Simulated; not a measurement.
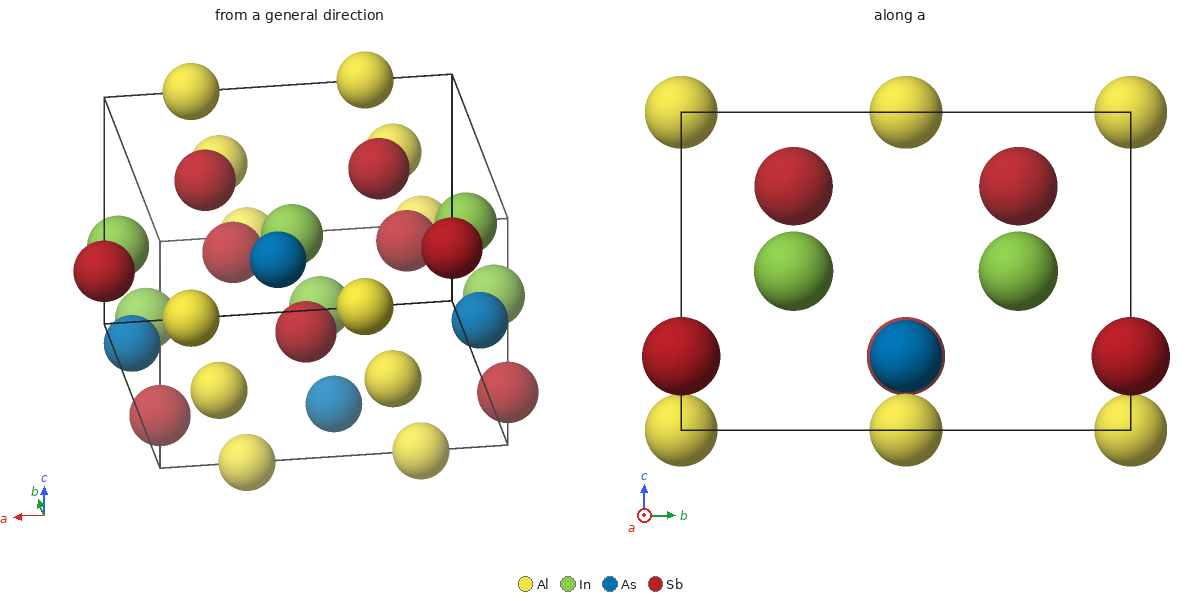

An orthographic spheres-only view of the structure, from a general direction and along the a axis. Lines trace the edges of the conventional unit cell.

Determine the stoichiometry.

Answer. Al₂In₂Sb₃As. The cell holds 4 Al, 4 In, 6 Sb, 2 As, counting shared atoms by their share.

Give the crystal system and centring.

Answer. Base-centred orthorhombic.

Which space group does it belong to?

Answer. Cmm2 (No. 35), with Al on 4d, In on 4e, As on 2b, Sb on 2a and Sb on 4c.

Starting structure: a structure listed in the Materials Project, with elements exchanged, so it need not be a known form of the compound. Earlier steps of the study, as a rule a relaxation of our own, may have changed the cell and positions, so they can lie some per cent off the listed ones. It was set up as input for a calculation with the program.

Timing: the PBEsol cell relaxation behind this (8 atoms in its input) was stopped at its time limit after 10 min of wall time on one thread of AMD EPYC (Zen 3), with a peak memory of 0.82 GiB. The host was shared, so the time is rough. The program was a development build.
